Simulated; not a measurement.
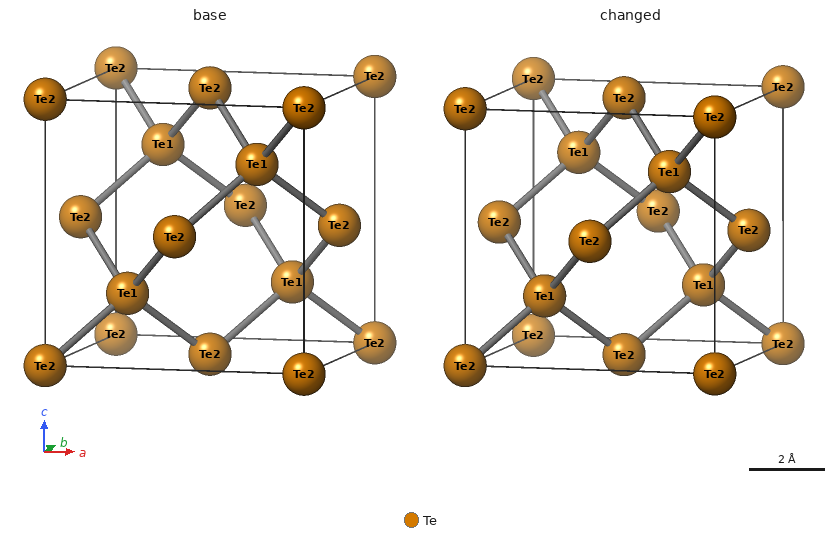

Left: a symmetric starting cell of Te (made from another compound by putting Te in place of O). Right: the same structure after one change, at the same scale. The picture is a ball-and-stick view of the conventional cell (4 times the calculation's cell), seen slightly off an axis. Lengths and directions refer to the drawn axes.

Computed with DFT PBE, scalar-relativistic, plane waves, PAW. Settings: plane-wave cutoff 420 eV; k-point mesh 10 × 10 × 10; occupations gaussian; smearing width 0.1 eV; no spin polarisation.

> Which change leads from the left to the right?

All lengths are scaled by −3.6 % (volume −10.3 %), the atoms keeping their fractional coordinates. No relaxation follows. The starting cell wasn't computed here and needn't be at equilibrium, so the pressure needn't be due to the change alone.

> What does the change do?

The pressure is 3.7 GPa (not all of it need come from the change, since the unchanged cell can be under pressure at this level too). All forces vanish by symmetry. Among the bonded contacts that change: Te–Te 3.111 → 3.000 Å. The space group stays Fd-3m (No. 227).

The PBE single point behind this (2 atoms in its input) took 11 s on one thread (processor not recorded). Launch command: `dft run input.yaml --threads 1 --pin off --max-ram 1331MiB --backend cpu --events-out ev --progress --plain --runs-dir out`. The program was a development build.
